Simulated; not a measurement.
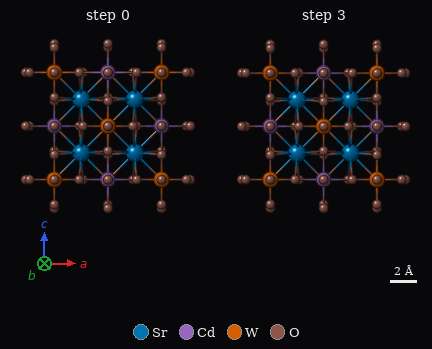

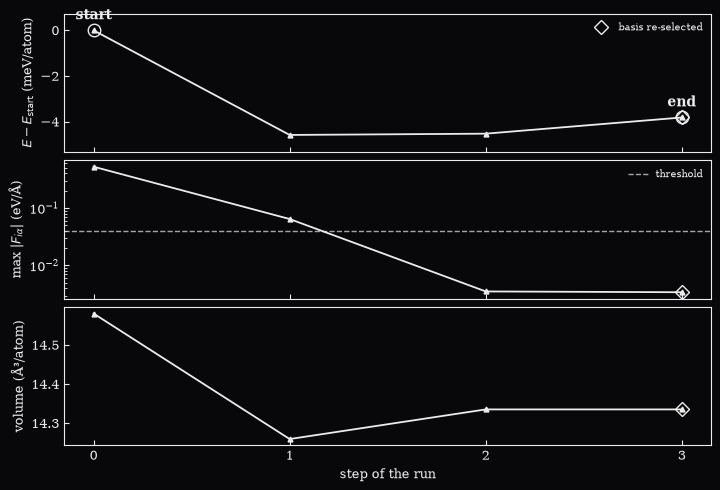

First and last geometry of a relaxation of a crystal of Sr2CdWO6 (built on the database type) (coarse preliminary run), with the history of the run. The picture is a ball-and-stick view of the conventional cell (4 times the calculation's cell), seen along the b axis. Lengths and directions refer to the drawn axes.

Case: structure listed in a database for this formula (Fm-3m, No. 225).

These are results of DFT PBE, scalar-relativistic, plane waves, PAW, not measurements. Settings: plane-wave cutoff 420 eV; k-point mesh 4 × 4 × 4; occupations gaussian; smearing width 0.1 eV; no spin polarisation; cell and atoms relaxed; force threshold 0.04 eV/Å; at most 70 steps.

> What do the curves and the structures tell?

It converged. Over 2 accepted moves (3 points after the start) the energy falls by 3.8 meV per atom. The largest force component goes from 0.52 to 0.0034 eV/Å. The pressure goes from −3.19 to −0.12 GPa. At 1 point the geometry stayed and the basis and grid were re-selected for the new cell (energy shift of 0.7 meV per atom at most each time). The largest moves relative to the cell, 0.008 Å, are those of O atoms. Sr and Cd and W stay in place. The drawn cell changes as follows: a = b = c 8.355 → 8.308 Å (−0.6 %); the volume changes by −1.7 %. Some distances before and after: O–W 1.941 → 1.923 Å, O–Sr 2.958 → 2.941 Å, Cd–O 2.236 → 2.231 Å. The space group stays Fm-3m (No. 225).

Run time: the PBE cell relaxation behind this (10 atoms in its input) took 20 s of wall time on one thread of Arm Neoverse V2, with a peak memory of 0.43 GiB. The command was `dft run input.yaml --threads 1 --pin off --max-ram 2560MiB --backend cpu --events-out ev --progress --plain --runs-dir out`. The host was shared with other jobs. The program was a development build.
